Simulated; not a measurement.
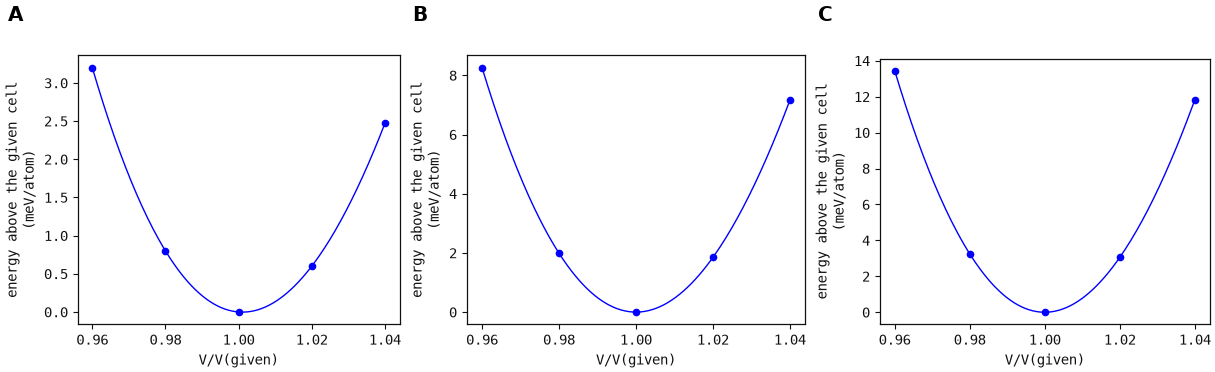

Each panel shows the energy above the given cell against V/V(given) for one of these solids: HfB₂, P6/mmm (No. 191), 9.9 Å³/atom; K₂S, P6_3/mmc (No. 194), 28.4 Å³/atom; ZnS, F-43m (No. 216), 19.6 Å³/atom.

Method: plane-wave density functional theory, PAW datasets, Gaussian smearing 0.05 eV: equation of state, the given zero-pressure cell scaled in volume with shape and atoms relaxed (as far as symmetry leaves them free). Level: r2SCAN, no spin polarisation. The state reached is without moments.

**Which panel belongs to which solid?**

A is K₂S (energy above the given cell from 0.00 meV/atom to 3.20 meV/atom); B is ZnS (energy above the given cell from 0.00 meV/atom to 8.26 meV/atom); C is HfB₂ (energy above the given cell from 0.00 meV/atom to 13.45 meV/atom).

For HfB₂, limits of the calculation: no spin-orbit coupling, which matters for these elements.

Cost: 15 of the runs behind this (inputs of 2 to 6 atoms) took 1.3 to 26 s of wall time each (median 3.9 s), on 4 threads of Arm Neoverse V1 or Arm Neoverse V2. The hosts were shared, and the program was a development build.
